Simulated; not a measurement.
# FeS: single-point calculation

- system: FeS (4 atoms in the cell)
- method: DFT r2SCAN, scalar-relativistic, plane waves, PAW

The structure derives from an entry of the Crystallography Open Database. The run did not end well. Figures and captions count atoms from 1; the log counts them from 0 in places.

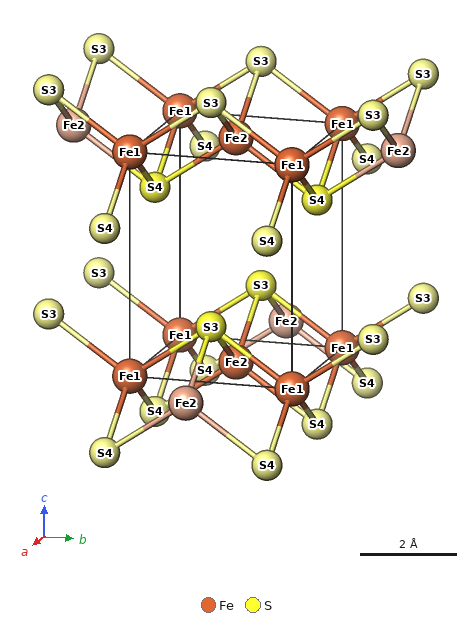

*The structure as given in the input (ball-and-stick view of the cell of the calculation, seen slightly off an axis; neighbours outside the cell are drawn fainter; atoms are numbered from 1 in the order of the input).*

### Input file
```yaml
crystal:
  lattice:
    - [3.5657778703, 0.0, 0.0]
    - [0.0, 3.5657778703, 0.0]
    - [0.0, 0.0, 4.8653089093]
  atoms:
    - { symbol: Fe, position: [0.0, 0.0, 0.0], spin: 4.0 }
    - { symbol: Fe, position: [0.5, 0.5, 0.0], spin: 4.0 }
    - { symbol: S, position: [0.0, 0.5, 0.249134969] }
    - { symbol: S, position: [0.5, 0.0, 0.750865031] }
basis:
  ecutwfc: 500
kpoints:
  mp_grid: { grid: [12, 12, 10] }
hamiltonian:
  xc: r2scan
scf:
  occupations: { method: gaussian, width: 0.1 }
  n_extra_bands: 10
output:
  forces: true
  stress: true
  eigenvalues: true
  populations: true
  dos: { projected: true, de: 0.02, nscf_kmesh: { grid: [18, 18, 15] } }
  bader: false
  write_density: true
  write_potential: true
  elf: true
  volumetric_format: npy
magnetization:
  spin_polarized: true
```

Machine: 1 thread of Intel Xeon (Sapphire Rapids), 10 GiB of memory available, shared host.

Command:
```bash
dft run input.yaml --threads 1 --pin off --max-ram 2560MiB --backend cpu --events-out ev --progress --plain --runs-dir out
```

### The program's output
```
scf.n_extra_bands = 10 over 22 filled bands (N_el = 44.0): the run solves 32 bands
Engine: dft, x86_64-unknown-linux-gnu
Pseudopotentials: kind: paw
Pseudopotential: Fe, paw, valence charge 16, recommended cutoff 500 eV (meta_gga), Fe.paw
Pseudopotential: S, paw, valence charge 6, recommended cutoff 500 eV (meta_gga), S.paw
Functional definition: r2SCAN
  parameter k0 = 0.174
  parameter k1 = 0.065
  parameter a1 = 4.9479
  exchange = r2scan_x(k0 = k0, k1 = k1, a1 = a1)
  correlation = r2scan_c
Crystal: 4 atoms, lattice volume = 61.861 Å³
Basis set: ecut = 500 eV, 1561 PW (Γ), exchange–correlation on 108×108×144 points (64 copies of the dense FFT grid, shifted against one another)
Bands: 32, of which v1, the nominal top of the filled ones, is band 22 counted from 1 (21 counted from 0)
Symmetry: 16 space group operations
Space group: P4/nmm (ITA 129), of the structure as read, at distance tolerance 4.0e-5 Å
Magnetic group: BNS 129.411 (UNI 1071), of the structure as read, at distance tolerance 4.0e-5 Å
k-points: 168 of 1440
Non-local potential: Fe, projectors of the file, l = 0: 3, l = 1: 2, l = 2: 3, l = 3: 1
Non-local potential: S, projectors of the file, l = 0: 2, l = 1: 2, l = 2: 2
PAW form: soft (Blöchl's): semilocal exchange-correlation on the pseudo side does not see the compensation charge
PAW frozen core: Fe, regenerated for the run's functional (the file was generated under x = pbe(κ = 0.804, μ = 0.2195149727645171), c = pbe(β = 0.06672455060314922))
PAW frozen core: S, regenerated for the run's functional (the file was generated under x = pbe(κ = 0.804, μ = 0.2195149727645171), c = pbe(β = 0.06672455060314922))
PAW one-centre angular grid: Fe, 590 points (default); XC on 160 Gauss nodes
PAW one-centre angular grid: S, 302 points (default); XC on 160 Gauss nodes
Initial density: superposition of atomic densities (chi_scale 0.1, normalization cell, long waves kept (reshape's long-wave potential 0.03 eV rms))
Starting moments: Σ|m| = 8 μB on 2 of 4 sites
Initial wavefunctions: pseudopotential atomic-orbital guess
Functional: x = r2scan, c = r2scan; τ floored in thin density (d = 2e-4 eV/Å³)
SCF iter   1: F=—  HF=-10780.732805 eV  |F-HF|=—  |Δ(HF+E_count)|=         —  Δρ=4.02e-2 (↑1.90e-2 ↓4.02e-2)  dr2=3.64e0  dr2_τ=5.46e-2  dr2_m=1.98e-1  M=7.216 μB ∫|m|=7.248 μB  β_m=1.00  ethr=3.10e-3  ⟨swp⟩=6.9  Hψ=50397  notcnv=0
Mixer restart at iter 1: flushing history
preconditioner: auto → Kerker (q_TF=auto, 2.578 Å⁻¹)  [metal: Δε(μ)=0.008 eV  Ē_g=11.397 eV  σ=0.100 eV  W_gap=0.05  n_scr=18 (ndim 8)  ℏωp=25.0 eV  f_vac=0.000  D(μ)=2.35/eV (n_scr^D=20)]
spin=Collinear: Kerker preconditioning applied to the charge; magnetization (m = ρ↑ − ρ↓) channel mixes plain (no charge-response kernel on spin).
SCF iter   2: F=—  HF=-10782.152126 eV  |F-HF|=—  |Δ(HF+E_count)|=    1.42e0  Δρ=2.57e-2 (↑1.72e-2 ↓2.57e-2)  dr2=2.88e0  dr2_τ=5.44e-3  dr2_m=2.39e-2  M=7.032 μB ∫|m|=7.124 μB  β_m=1.00  ethr=3.10e-3  ⟨swp⟩=3.1  Hψ=18690  notcnv=0  defer=1282  κ⁻¹=1.0e0(r=1)
SCF iter   3: F=—  HF=-10783.532411 eV  |F-HF|=—  |Δ(HF+E_count)|=    1.38e0  Δρ=1.66e-2 (↑1.66e-2 ↓1.59e-2)  dr2=1.28e0  dr2_τ=1.49e-3  dr2_m=7.23e-2  M=6.463 μB ∫|m|=6.639 μB  β_m=1.00  ethr=3.10e-3  ⟨swp⟩=3.2  Hψ=18462  notcnv=0  defer=1282  κ⁻¹=1.7e-1(r=2)
SCF iter   4: F=—  HF=-10783.326149 eV  |F-HF|=—  |Δ(HF+E_count)|=   2.06e-1  Δρ=1.53e-2 (↑1.53e-2 ↓1.17e-2)  dr2=4.07e-1  dr2_τ=3.06e-3  dr2_m=3.54e-2  M=5.624 μB ∫|m|=5.806 μB  β_m=1.00  ethr=2.90e-3  ⟨swp⟩=3.0  Hψ=19280  notcnv=0  defer=1283  κ⁻¹=4.3e-2(r=3)
SCF iter   5: F=—  HF=-10783.453007 eV  |F-HF|=—  |Δ(HF+E_count)|=   1.27e-1  Δρ=8.80e-3 (↑7.35e-3 ↓8.80e-3)  dr2=1.25e-1  dr2_τ=1.38e-3  dr2_m=1.93e-3  M=5.082 μB ∫|m|=5.267 μB  β_m=1.00  ethr=9.26e-4  ⟨swp⟩=2.8  Hψ=17516  notcnv=0  defer=1287  κ⁻¹=9.4e-3(r=4)
SCF iter   6: F=—  HF=-10786.867754 eV  |F-HF|=—  |Δ(HF+E_count)|=         —  Δρ=1.48e-1 (↑1.48e-1 ↓1.30e-1)  dr2=3.27e-1  dr2_τ=1.51e-1  dr2_m=1.08e1  M=0.962 μB ∫|m|=1.521 μB  β_m=1.00  ethr=2.83e-4  ⟨swp⟩=2.3  Hψ=23038  notcnv=0  defer=1328
Mixer restart at iter 6: flushing history
SCF iter   7: F=—  HF=-10784.647769 eV  |F-HF|=—  |Δ(HF+E_count)|=    2.22e0  Δρ=4.10e-2 (↑5.83e-3 ↓4.10e-2)  dr2=1.04e0  dr2_τ=4.72e-3  dr2_m=2.55e-1  M=0.586 μB ∫|m|=0.987 μB  β_m=0.77  ethr=1.14e-4  ⟨swp⟩=3.2  Hψ=23971  notcnv=0  defer=1332
SCF iter   8: F=—  HF=-10784.560700 eV  |F-HF|=—  |Δ(HF+E_count)|=   8.71e-2  Δρ=1.41e-2 (↑5.99e-3 ↓1.41e-2)  dr2=1.80e-1  dr2_τ=2.32e-3  dr2_m=4.87e-2  M=0.533 μB ∫|m|=0.865 μB  β_m=1.00  ethr=1.14e-4  ⟨swp⟩=2.9  Hψ=23063  notcnv=0  defer=1732  κ⁻¹=1.0e0(r=1)
SCF iter   9: F=—  HF=-10784.546229 eV  |F-HF|=—  |Δ(HF+E_count)|=   1.45e-2  Δρ=4.32e-3 (↑3.96e-3 ↓4.32e-3)  dr2=6.23e-2  dr2_τ=2.31e-4  dr2_m=5.13e-3  M=0.450 μB ∫|m|=0.712 μB  β_m=1.00  ethr=1.14e-4  ⟨swp⟩=2.2  Hψ=18269  notcnv=0  defer=1732  κ⁻¹=1.5e-2(r=2)
SCF iter  10: F=—  HF=-10784.572940 eV  |F-HF|=—  |Δ(HF+E_count)|=   2.67e-2  Δρ=2.77e-3 (↑2.77e-3 ↓2.37e-3)  dr2=2.51e-2  dr2_τ=8.74e-5  dr2_m=1.54e-3  M=0.330 μB ∫|m|=0.524 μB  β_m=1.00  ethr=1.14e-4  ⟨swp⟩=2.5  Hψ=17146  notcnv=0  defer=1735  κ⁻¹=5.6e-3(r=3)
SCF iter  11: F=—  HF=-10784.595796 eV  |F-HF|=—  |Δ(HF+E_count)|=   2.29e-2  Δρ=1.92e-3 (↑1.74e-3 ↓1.92e-3)  dr2=7.22e-3  dr2_τ=2.80e-5  dr2_m=2.93e-4  M=0.132 μB ∫|m|=0.218 μB  β_m=1.00  ethr=5.71e-5  ⟨swp⟩=2.0  Hψ=19834  notcnv=0  defer=1742  κ⁻¹=3.0e-4(r=4)
SCF iter  12: F=—  HF=-10784.602521 eV  |F-HF|=—  |Δ(HF+E_count)|=   6.73e-3  Δρ=1.30e-3 (↑1.30e-3 ↓1.01e-3)  dr2=1.33e-3  dr2_τ=2.73e-5  dr2_m=5.38e-4  M=0.136 μB ∫|m|=0.210 μB  β_m=1.00  ethr=1.64e-5  ⟨swp⟩=2.7  Hψ=20401  notcnv=0  defer=1721  κ⁻¹=8.0e-5(r=5)
SCF iter  13: F=—  HF=-10784.604238 eV  |F-HF|=—  |Δ(HF+E_count)|=   1.72e-3  Δρ=4.48e-4 (↑4.48e-4 ↓3.78e-4)  dr2=3.07e-4  dr2_τ=4.35e-6  dr2_m=2.87e-5  M=0.093 μB ∫|m|=0.140 μB  β_m=1.00  ethr=3.02e-6  ⟨swp⟩=2.0  Hψ=18544  notcnv=0  defer=1705  κ⁻¹=5.6e-5(r=6)
SCF iter  14: F=—  HF=-10784.604049 eV  |F-HF|=—  |Δ(HF+E_count)|=   1.89e-4  Δρ=5.80e-4 (↑2.63e-4 ↓5.80e-4)  dr2=1.83e-4  dr2_τ=2.38e-6  dr2_m=3.77e-5  M=0.089 μB ∫|m|=0.133 μB  β_m=1.00  ethr=6.98e-7  ⟨swp⟩=2.1  Hψ=15632  notcnv=0  defer=1711  κ⁻¹=2.6e-5(r=7)
SCF iter  15: F=—  HF=-10784.604963 eV  |F-HF|=—  |Δ(HF+E_count)|=   9.13e-4  Δρ=4.50e-4 (↑1.63e-4 ↓4.50e-4)  dr2=6.43e-5  dr2_τ=9.82e-7  dr2_m=4.31e-5  M=0.067 μB ∫|m|=0.101 μB  β_m=1.00  ethr=4.16e-7  ⟨swp⟩=2.0  Hψ=18242  notcnv=0  defer=1705  κ⁻¹=1.2e-5(r=8)
SCF iter  16: F=—  HF=-10784.605136 eV  |F-HF|=—  |Δ(HF+E_count)|=   1.74e-4  Δρ=3.01e-4 (↑1.49e-4 ↓3.01e-4)  dr2=1.92e-5  dr2_τ=4.59e-7  dr2_m=2.62e-5  M=0.053 μB ∫|m|=0.081 μB  β_m=1.00  ethr=1.46e-7  ⟨swp⟩=2.0  Hψ=17889  notcnv=0  defer=1705  κ⁻¹=6.2e-6(r=8)
SCF iter  17: F=—  HF=-10784.605166 eV  |F-HF|=—  |Δ(HF+E_count)|=   2.99e-5  Δρ=1.81e-4 (↑8.48e-5 ↓1.81e-4)  dr2=8.05e-6  dr2_τ=1.39e-7  dr2_m=9.46e-6  M=0.044 μB ∫|m|=0.066 μB  β_m=1.00  ethr=4.35e-8  ⟨swp⟩=2.0  Hψ=18176  notcnv=0  defer=1705  κ⁻¹=5.1e-6(r=8)
SCF iter  18: F=—  HF=-10784.605246 eV  |F-HF|=—  |Δ(HF+E_count)|=   7.93e-5  Δρ=1.31e-4 (↑1.31e-4 ↓5.94e-5)  dr2=3.02e-6  dr2_τ=4.88e-8  dr2_m=4.97e-6  M=0.031 μB ∫|m|=0.046 μB  β_m=1.00  ethr=1.83e-8  ⟨swp⟩=2.6  Hψ=19213  notcnv=0  defer=1705  κ⁻¹=5.9e-6(r=8)
SCF iter  19: F=—  HF=-10784.605251 eV  |F-HF|=—  |Δ(HF+E_count)|=   5.58e-6  Δρ=1.22e-4 (↑1.22e-4 ↓5.36e-5)  dr2=3.00e-6  dr2_τ=4.36e-8  dr2_m=4.23e-6  M=0.030 μB ∫|m|=0.044 μB  β_m=1.00  ethr=6.87e-9  ⟨swp⟩=1.2  Hψ=10848  notcnv=0  defer=1705  κ⁻¹=2.3e-7(r=8)
SCF iter  20: F=—  HF=-10784.605286 eV  |F-HF|=—  |Δ(HF+E_count)|=   3.52e-5  Δρ=1.01e-4 (↑1.01e-4 ↓2.47e-5)  dr2=4.56e-6  dr2_τ=2.82e-8  dr2_m=1.93e-6  M=0.022 μB ∫|m|=0.033 μB  β_m=1.00  ethr=6.82e-9  ⟨swp⟩=2.3  Hψ=18393  notcnv=0  defer=1705  κ⁻¹=3.4e-6(r=8)
SCF iter  21: F=—  HF=-10784.605320 eV  |F-HF|=—  |Δ(HF+E_count)|=   3.35e-5  Δρ=4.93e-5 (↑4.93e-5 ↓2.77e-5)  dr2=5.15e-7  dr2_τ=9.59e-9  dr2_m=7.96e-7  M=0.013 μB ∫|m|=0.019 μB  β_m=1.00  ethr=6.82e-9  ⟨swp⟩=3.0  Hψ=19600  notcnv=0  defer=1705  κ⁻¹=1.9e-5(r=8)
SCF iter  22: F=—  HF=-10784.605334 eV  |F-HF|=—  |Δ(HF+E_count)|=   1.40e-5  Δρ=2.40e-5 (↑7.65e-6 ↓2.40e-5)  dr2=2.48e-7  dr2_τ=2.19e-9  dr2_m=9.10e-8  M=0.005 μB ∫|m|=0.007 μB  β_m=1.00  ethr=1.17e-9  ⟨swp⟩=3.1  Hψ=22154  notcnv=0  defer=1705  κ⁻¹=1.6e-4(r=8)
SCF iter  23: F=—  HF=-10784.605334 eV  |F-HF|=—  |Δ(HF+E_count)|=   9.53e-8  Δρ=9.99e-6 (↑9.99e-6 ↓8.71e-6)  dr2=2.30e-8  dr2_τ=5.25e-10  dr2_m=4.74e-8  M=0.005 μB ∫|m|=0.007 μB  β_m=1.00  ethr=5.64e-10  ⟨swp⟩=2.5  Hψ=17948  notcnv=0  defer=1705  κ⁻¹=6.4e-5(r=8)
SCF iter  24: F=—  HF=-10784.605336 eV  |F-HF|=—  |Δ(HF+E_count)|=   1.84e-6  Δρ=7.95e-6 (↑5.28e-6 ↓7.95e-6)  dr2=6.90e-9  dr2_τ=2.83e-10  dr2_m=2.27e-8  M=0.003 μB ∫|m|=0.004 μB  β_m=1.00  ethr=5.24e-11  ⟨swp⟩=3.1  Hψ=23277  notcnv=0  defer=1705  κ⁻¹=3.9e-5(r=8)
SCF iter  25: F=—  HF=-10784.605336 eV  |F-HF|=—  |Δ(HF+E_count)|=   5.69e-7  Δρ=2.62e-6 (↑2.62e-6 ↓1.93e-6)  dr2=5.14e-9  dr2_τ=6.02e-11  dr2_m=4.34e-10  M=0.000 μB ∫|m|=0.000 μB  β_m=0.47  ethr=1.57e-11  ⟨swp⟩=3.5  Hψ=26116  notcnv=0  defer=1705  κ⁻¹=1.5e-5(r=8)
SCF iter  26: F=—  HF=-10784.605336 eV  |F-HF|=—  |Δ(HF+E_count)|=   1.59e-9  Δρ=1.41e-6 (↑1.23e-6 ↓1.41e-6)  dr2=4.21e-9  dr2_τ=2.64e-11  dr2_m=1.25e-10  M=0.000 μB ∫|m|=0.000 μB  β_m=1.00  ethr=1.17e-11  ⟨swp⟩=12.9  Hψ=78217  notcnv=0  κ⁻¹=7.9e-5(r=8)
SCF iter  27: F=—  HF=-10784.605336 eV  |F-HF|=—  |Δ(HF+E_count)|=   1.03e-8  Δρ=1.35e-6 (↑1.35e-6 ↓6.92e-7)  dr2=1.09e-9  dr2_τ=1.51e-11  dr2_m=4.46e-10  M=0.000 μB ∫|m|=0.001 μB  β_m=1.00  ethr=9.57e-12  ⟨swp⟩=7.5  Hψ=54375  notcnv=0  κ⁻¹=2.8e-5(r=8)
SCF iter  28: F=—  HF=-10784.605336 eV  |F-HF|=—  |Δ(HF+E_count)|=   1.00e-8  Δρ=4.36e-7 (↑2.93e-7 ↓4.36e-7)  dr2=1.34e-10  dr2_τ=1.43e-12  dr2_m=3.08e-11  M=-0.000 μB ∫|m|=0.000 μB  β_m=1.00  ethr=2.48e-12  ⟨swp⟩=7.8  Hψ=55336  notcnv=0  κ⁻¹=4.2e-6(r=8)
SCF iter  29: F=-10784.605336 eV  HF=-10784.605336 eV  |F-HF|=3.64e-11  |Δ(HF+E_count)|=  9.82e-10  Δρ=3.66e-7 (↑1.91e-7 ↓3.66e-7)  dr2=5.27e-11  dr2_τ=6.48e-13  dr2_m=3.13e-11  M=-0.000 μB ∫|m|=0.000 μB  ethr=1.00e-12  ⟨swp⟩=5.0  Hψ=55493  notcnv=0
SCF 1 converged in 29 iterations: F = -10784.605336 eV  dr2 = 5.27e-11
  greatest PAW one-centre occupation: 1.002 electrons in one spin orbital (limit 2), on the Fe atom at site 1 (counted from 0), in its partial waves of l = 1
Symmetry: 8 space group operations
k-points: 168 of 1440 (time reversal used)
Initial density: read from a saved state, or passed on in memory by an earlier SCF of this step, an earlier step, the calling program or the single point that the run made first
Starting moments: Σ|m| = 8 μB on 2 of 4 sites; this step starts from the density that it was given
Initial wavefunctions: those read from a saved state, or passed on in memory by an earlier step or the calling program
iter 1 solved again at ethr=1.00e-12 eV; its pass at ethr=2.27e-6 eV (dr2=5.27e-11 eV) is discarded
SCF iter   1: F=—  HF=-10784.605336 eV  |F-HF|=—  |Δ(HF+E_count)|=         —  Δρ=3.66e-7 (↑1.91e-7 ↓3.66e-7)  dr2=5.27e-11  dr2_τ=6.48e-13  dr2_m=3.13e-11  M=-0.000 μB ∫|m|=0.000 μB  ethr=1.00e-12  ⟨swp⟩=1.0  Hψ=53641  notcnv=0
preconditioner: auto → Kerker (q_TF=auto, 2.578 Å⁻¹)  [metal: Δε(μ)=0.012 eV  Ē_g=10.395 eV  σ=0.100 eV  W_gap=0.07  n_scr=18 (ndim 8)  ℏωp=25.0 eV  f_vac=0.025  D(μ)=1.95/eV (n_scr^D=14)]
spin=Collinear: Kerker preconditioning applied to the charge; magnetization (m = ρ↑ − ρ↓) channel mixes plain (no charge-response kernel on spin).
SCF iter   2: F=—  HF=-10784.791371 eV  |F-HF|=—  |Δ(HF+E_count)|=   1.86e-1  Δρ=9.41e-3 (↑6.54e-3 ↓9.41e-3)  dr2=2.11e-2  dr2_τ=2.61e-4  dr2_m=3.28e-2  M=0.008 μB ∫|m|=3.322 μB  ethr=2.27e-6  ⟨swp⟩=1.9  Hψ=57603  notcnv=0
SCF iter   3: F=—  HF=-10784.826400 eV  |F-HF|=—  |Δ(HF+E_count)|=   3.50e-2  Δρ=4.37e-3 (↑2.80e-3 ↓4.37e-3)  dr2=4.06e-3  dr2_τ=8.72e-5  dr2_m=6.91e-3  M=0.007 μB ∫|m|=3.856 μB  ethr=2.84e-6  ⟨swp⟩=1.1  Hψ=35400  notcnv=0
```

### Outcome

```csv
quantity,value
outcome,stopped at the time limit
space group (tolerance 0.01 Å),P4/nmm (129)
wall time,8.6 min
peak memory,2.1 GiB
```

### Diagnosis

The run was cut off by its time limit, so the output is incomplete. The electronic state found may not be the lowest one.
